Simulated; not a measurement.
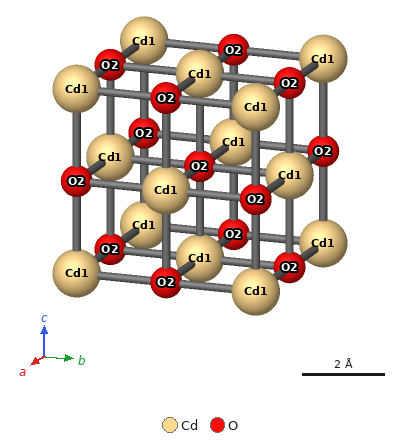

**Figure 1.** The input geometry of the first run (ball-and-stick view of the cell 4 times as large as that of the calculation, set on its symmetry axes, seen slightly off an axis; atoms are numbered from 1 in the order of the input). Near neighbours in the crystal (not all of them lie inside the picture): Cd has 6 O at 2.35 Å; O has 6 Cd at 2.35 Å.

**CdO: one change and its effect**

System: CdO (Fm-3m, 2 atoms in the cell).
Method of the first run: Kohn-Sham DFT of a periodic cell, revPBE with D4, built-in PAW, no spin polarisation.

The structure derives from an entry of the Crystallography Open Database. Text and figures count atoms from 1; the logs count them from 0 in places.

**Input, the first run**
```yaml
crystal:
  lattice:
    - [0.0, 2.3495, 2.3495]
    - [2.3495, 0.0, 2.3495]
    - [2.3495, 2.3495, 0.0]
  atoms:
    - { symbol: Cd, position: [0.0, 0.0, 0.0] }
    - { symbol: O, position: [0.5, 0.5, 0.5] }
hamiltonian:
  xc: revpbe
  pseudopotentials: { kind: paw }
  dispersion: d4
kpoints:
  mp_grid: { grid: [10, 10, 10] }
scf:
  occupations: { method: fermi_dirac, width: 0.05 }
output:
  forces: true
  stress: true
  write_density: true
  write_potential: true
  elf: true
  volumetric_format: npy
relax:
  f_tol: 0.01
  max_steps: 40
  cell: { stress_tol: 0.05 }
```

Launched with:
```bash
dft run input.yaml --threads 2 --pin off --max-ram 5632MiB --backend cpu --events-out ev --progress --plain --runs-dir out
```

Hardware: 2 threads of Arm Neoverse V1, 24 GiB of memory available, shared host.

**Output, shortened to warnings, some set-up lines, iterations and results (the first run)**
```
Basis set: ecut = 420 eV, 531 PW (Γ), exchange–correlation on 48×48×48 points (8 copies of the dense FFT grid, shifted against one another)
Symmetry: 48 space group operations
k-points: 47 of 1000
Initial density: superposition of atomic densities (neutral atoms: chi_scale 0, normalization atom), corrected by the library's trained network
[...]
SCF iter   1: F=—  HF=-8829.680211 eV  |F-HF|=—  |Δ(HF+E_count)|=         —  Δρ=4.87e-3  dr2=4.91e-3  ethr=1.77e-3  ⟨swp⟩=5.3  Hψ=3579  notcnv=0
SCF iter   2: F=—  HF=-8829.679379 eV  |F-HF|=—  |Δ(HF+E_count)|=   8.32e-4  Δρ=1.66e-3  dr2=6.65e-4  ethr=1.89e-5  ⟨swp⟩=2.3  Hψ=1727  notcnv=0
SCF iter   3: F=—  HF=-8829.679293 eV  |F-HF|=—  |Δ(HF+E_count)|=   8.59e-5  Δρ=7.18e-4  dr2=1.13e-4  ethr=2.56e-6  ⟨swp⟩=2.1  Hψ=1168  notcnv=0
SCF iter   4: F=—  HF=-8829.679285 eV  |F-HF|=—  |Δ(HF+E_count)|=   7.96e-6  Δρ=7.56e-5  dr2=6.80e-7  ethr=4.35e-7  ⟨swp⟩=2.0  Hψ=934  notcnv=0
SCF iter   5: F=—  HF=-8829.679274 eV  |F-HF|=—  |Δ(HF+E_count)|=   1.06e-5  Δρ=1.20e-5  dr2=2.00e-8  ethr=2.61e-9  ⟨swp⟩=2.1  Hψ=1172  notcnv=0
[... 39 lines ...]
SCF iter   5: F=-8829.683366 eV  HF=-8829.683366 eV  |F-HF|=3.64e-12  |Δ(HF+E_count)|=  5.46e-12  Δρ=3.54e-8  dr2=1.48e-13  ethr=1.00e-12  ⟨swp⟩=1.0  Hψ=799  notcnv=0
SCF iter   6: F=-8829.683366 eV  HF=-8829.683366 eV  |F-HF|=0.00e0  |Δ(HF+E_count)|=  3.64e-12  Δρ=1.03e-8  dr2=8.67e-15  ethr=1.00e-12  ⟨swp⟩=1.0  Hψ=799  notcnv=0
SCF iter   7: F=-8829.683366 eV  HF=-8829.683366 eV  |F-HF|=0.00e0  |Δ(HF+E_count)|=  3.64e-12  Δρ=3.03e-10  dr2=8.65e-18  ethr=1.00e-12  ⟨swp⟩=2.0  Hψ=2208  notcnv=0
SCF 6 converged in 7 iterations: F = -8829.683366 eV  dr2 = 8.65e-18
relax step   6: F+E_penalty+E_count = -8829.68336578 eV  Δ(F+E_penalty+E_count) = -5.966e-5 eV  max|allowed force component| = 7.067e-30 eV/Å  Δτ_max = 0.0000 Å  P = +0.002 …
basis re-selected at this cell: Δ(F+E_penalty+E_count) = -5.966e-5 eV, ΔP = +0.001 GPa vs the last step (what re-selecting the basis moved, of the pressure what is left beyond the Pulay correction that the steps carried, after the strain that the cell walked since its last selection, with what the …
SCF converged after 7 iterations
Free energy (F): -8829.683366 eV
Harris-Foulkes:  -8829.683366 eV  (|F-HF|=0.00e0)
Internal energy: -8829.682825 eV  (E = F + TS)
E sigma→0 (E₀):  -8829.683095 eV
Entropy (-TS):   -0.000541 eV (-0.270 meV/atom)
Fermi energy:    12.591247 eV
--- Per-component energies (eV) ---
  E_band       = -358.369492
  E_kinetic    = 679.859032
  E_local      = -3070.622435  (includes V_loc(G=0)·N_el)
  E_nonlocal   = 82.509263
  E_hartree    = 1421.818667
  E_xc         = -250.652070
  E_vxc        = -315.472738  (∫ρ·V_xc dr)
  E_paw        = -4250.004500  (= ΣΔE_a)
  E_vpaw       = -578.282289  (= ΣTr[D̂ρ^β])
  E_aug_tail   = 0.002339  (compensation charges beyond the density's cutoff)
  E_ewald      = -3441.337715
  E_disp       = -1.159452  (pairwise vdW)
  E_core_change = -0.095954  (= ΣΔE_core)
  E_smearing   = -0.000541  (= −TS)
  E_closure    = 0.000000  (closes the sum)
  Σ components = -8829.683366   (vs F -8829.683366, Δ=0.00e0)
--- Forces (eV/Å), atoms counted from 1 ---
  atom   1  Cd    -0.00000000     0.00000000    -0.00000000
  atom   2  O      0.00000000    -0.00000000     0.00000000
  max |Σ_I F_I| component: 1.16e-29 eV/Å
--- Stress (GPa, compression-positive) ---
        0.002326      -0.000000      -0.000000
       -0.000000       0.002326      -0.000000
       -0.000000      -0.000000       0.002326
  P = ⅓ Tr σ = 0.0023 GPa (0.023 kbar)
--- Relaxed structure (4 steps of the walk, 4 accepted, 2 SCFs on fresh bases) ---
  F+E_penalty+E_count = -8829.68336578 eV   max|allowed force component| = 7.067e-30 eV/Å   (the final SCF, on the basis selected at the relaxed cell)
  cell:  # Å, volume = 26.4459 Å³
    - [-4.742081939763701e-34, 2.3646991504029597, 2.3646991504029597]
    - [2.3646991504029597, -2.790665534624356e-34, 2.3646991504029597]
    - [2.3646991504029597, 2.3646991504029597, -1.0202250948433828e-34]
  atoms:
    - { symbol: Cd, position: [3.735698866498258e-37, -4.269370133121729e-37, -1.4942795465136839e-36] }
    - { symbol: O, position: [0.5, 0.5, 0.5] }
```

The second run used a changed input.

**The two runs side by side**

```csv
quantity,the first run,the second run
outcome,converged,converged
free energy per atom (eV),−4414.8417,−4416.3487
gap on the mesh (eV),0.00,0.00
pressure (GPa),0.00,0.00
volume per atom (Å³),13.22,13.29
largest force (eV/Å),0.000,0.000
SCF iterations,37,37
irreducible k-points,47,47
wall time (shared host),5.3 s,5.3 s
```

Which change of the input explains these differences?

The change (lines with − go, lines with + come):
```diff
-  xc: revpbe
+  xc: rpbe
```

The total energies belong to different methods, so their difference says nothing on which is more stable or more accurate. The volume per atom goes from 13.22 to 13.29 Å³. The functional changes from revPBE to RPBE. The number of SCF iterations is the same.

**Output, shortened to warnings, some set-up lines, iterations and results (the second run)**
```
Basis set: ecut = 420 eV, 531 PW (Γ), exchange–correlation on 48×48×48 points (8 copies of the dense FFT grid, shifted against one another)
Symmetry: 48 space group operations
k-points: 47 of 1000
Initial density: superposition of atomic densities (neutral atoms: chi_scale 0, normalization atom), corrected by the library's trained network
[...]
SCF iter   1: F=—  HF=-8832.692781 eV  |F-HF|=—  |Δ(HF+E_count)|=         —  Δρ=6.38e-3  dr2=8.64e-3  ethr=1.77e-3  ⟨swp⟩=5.3  Hψ=3580  notcnv=0
SCF iter   2: F=—  HF=-8832.690991 eV  |F-HF|=—  |Δ(HF+E_count)|=   1.79e-3  Δρ=2.23e-3  dr2=1.25e-3  ethr=3.32e-5  ⟨swp⟩=2.4  Hψ=1776  notcnv=0
SCF iter   3: F=—  HF=-8832.690802 eV  |F-HF|=—  |Δ(HF+E_count)|=   1.89e-4  Δρ=9.39e-4  dr2=2.00e-4  ethr=4.80e-6  ⟨swp⟩=2.1  Hψ=1127  notcnv=0
SCF iter   4: F=—  HF=-8832.690779 eV  |F-HF|=—  |Δ(HF+E_count)|=   2.27e-5  Δρ=1.08e-4  dr2=1.32e-6  ethr=7.71e-7  ⟨swp⟩=2.0  Hψ=932  notcnv=0
SCF iter   5: F=—  HF=-8832.690796 eV  |F-HF|=—  |Δ(HF+E_count)|=   1.68e-5  Δρ=1.52e-5  dr2=3.09e-8  ethr=5.06e-9  ⟨swp⟩=2.5  Hψ=1201  notcnv=0
[... 39 lines ...]
SCF iter   5: F=-8832.697402 eV  HF=-8832.697402 eV  |F-HF|=3.64e-12  |Δ(HF+E_count)|=  5.46e-12  Δρ=4.85e-8  dr2=2.42e-13  ethr=1.00e-12  ⟨swp⟩=1.0  Hψ=799  notcnv=0
SCF iter   6: F=-8832.697402 eV  HF=-8832.697402 eV  |F-HF|=1.82e-12  |Δ(HF+E_count)|=  1.82e-12  Δρ=1.08e-8  dr2=1.05e-14  ethr=1.00e-12  ⟨swp⟩=1.0  Hψ=799  notcnv=0
SCF iter   7: F=-8832.697402 eV  HF=-8832.697402 eV  |F-HF|=1.82e-12  |Δ(HF+E_count)|=  1.82e-12  Δρ=1.45e-9  dr2=1.73e-16  ethr=1.00e-12  ⟨swp⟩=2.0  Hψ=2229  notcnv=0
SCF 6 converged in 7 iterations: F = -8832.697402 eV  dr2 = 1.73e-16
relax step   6: F+E_penalty+E_count = -8832.69740228 eV  Δ(F+E_penalty+E_count) = -4.297e-5 eV  max|allowed force component| = 8.119e-30 eV/Å  Δτ_max = 0.0000 Å  P = +0.003 …
basis re-selected at this cell: Δ(F+E_penalty+E_count) = -4.297e-5 eV, ΔP = +0.001 GPa vs the last step (what re-selecting the basis moved, of the pressure what is left beyond the Pulay correction that the steps carried, after the strain that the cell walked since its last selection, with what the …
SCF converged after 7 iterations
Free energy (F): -8832.697402 eV
Harris-Foulkes:  -8832.697402 eV  (|F-HF|=1.82e-12)
Internal energy: -8832.696860 eV  (E = F + TS)
E sigma→0 (E₀):  -8832.697131 eV
Entropy (-TS):   -0.000542 eV (-0.271 meV/atom)
Fermi energy:    12.532371 eV
--- Per-component energies (eV) ---
  E_band       = -359.853386
  E_kinetic    = 679.856716
  E_local      = -3080.180162  (includes V_loc(G=0)·N_el)
  E_nonlocal   = 81.990238
  E_hartree    = 1426.018888
  E_xc         = -250.802853
  E_vxc        = -315.455667  (∫ρ·V_xc dr)
  E_paw        = -4252.775120  (= ΣΔE_a)
  E_vpaw       = -578.104624  (= ΣTr[D̂ρ^β])
  E_aug_tail   = 0.002339  (compensation charges beyond the density's cutoff)
  E_ewald      = -3435.356212
  E_disp       = -1.317613  (pairwise vdW)
  E_core_change = -0.133081  (= ΣΔE_core)
  E_smearing   = -0.000542  (= −TS)
  E_closure    = 0.000000  (closes the sum)
  Σ components = -8832.697402   (vs F -8832.697402, Δ=0.00e0)
--- Forces (eV/Å), atoms counted from 1 ---
  atom   1  Cd    -0.00000000     0.00000000     0.00000000
  atom   2  O      0.00000000     0.00000000     0.00000000
  max |Σ_I F_I| component: 1.53e-29 eV/Å
--- Stress (GPa, compression-positive) ---
        0.002604       0.000000       0.000000
        0.000000       0.002604       0.000000
        0.000000       0.000000       0.002604
  P = ⅓ Tr σ = 0.0026 GPa (0.026 kbar)
--- Relaxed structure (4 steps of the walk, 4 accepted, 2 SCFs on fresh bases) ---
  F+E_penalty+E_count = -8832.69740228 eV   max|allowed force component| = 8.119e-30 eV/Å   (the final SCF, on the basis selected at the relaxed cell)
  cell:  # Å, volume = 26.5842 Å³
    - [2.766503384755005e-34, 2.368816469271572, 2.368816469271572]
    - [2.368816469271572, 7.260905146876215e-34, 2.368816469271572]
    - [2.368816469271572, 2.368816469271572, 3.4034248888669534e-34]
  atoms:
    - { symbol: Cd, position: [4.8030413999941955e-37, -1.1207096599172973e-36, -5.870383933212987e-37] }
    - { symbol: O, position: [0.5, 0.5, 0.5] }
```

For both runs: Points of doubt noted for this run: forces on files of another functional.
